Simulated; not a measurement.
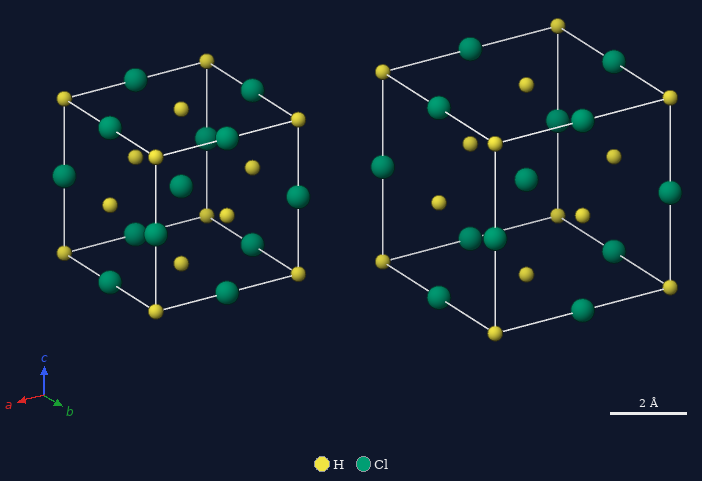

Two geometries of a crystal of HCl (set up in Fm-3m) (coarse preliminary run), drawn at one scale. One is the start of a relaxation, the other its converged end. The picture is a ball-and-stick view of the conventional cell (4 times the calculation's cell), seen from a free direction. Lengths and directions refer to the drawn axes.

The calculation used an electronic-structure code, DFT PBEsol, scalar-relativistic, plane waves, PAW. Settings: plane-wave cutoff 420 eV; k-point mesh 6 × 6 × 6; occupations gaussian; smearing width 0.1 eV; no spin polarisation; cell and atoms relaxed; force threshold 0.05 eV/Å; at most 80 steps.

### Which geometry has the lower energy?

The left one is the relaxed one. No atom moves by more than 0.005 Å relative to the cell. The drawn cell changes as follows: a = b = c 5.475 → 4.457 Å (−18.6 %); the volume changes by −46.1 %. The space group stays Fm-3m (No. 225). After 5 accepted moves (6 points after the start) the energy has fallen by 547 meV per atom. All forces vanish by symmetry, so only the cell relaxes. The pressure goes from −10.32 to 0.03 GPa. The SCF was repeated once at an unchanged geometry on a basis and grid sized afresh for the cell, which shifted the energy by 0.7 meV per atom at most.

Limits of the set-up: without a dispersion correction the spacing of layers or molecules that only dispersion holds together is unreliable.

Time and hardware: the PBEsol cell relaxation behind this (2 atoms in its input) took 3.1 s of wall time on one thread of Arm Neoverse V2, with a peak memory of 0.27 GiB. The command was `dft run input.yaml --threads 1 --pin off --max-ram 2560MiB --backend cpu --events-out ev --progress --plain --runs-dir out`. The host was shared, so the time is rough. The program was a development build.
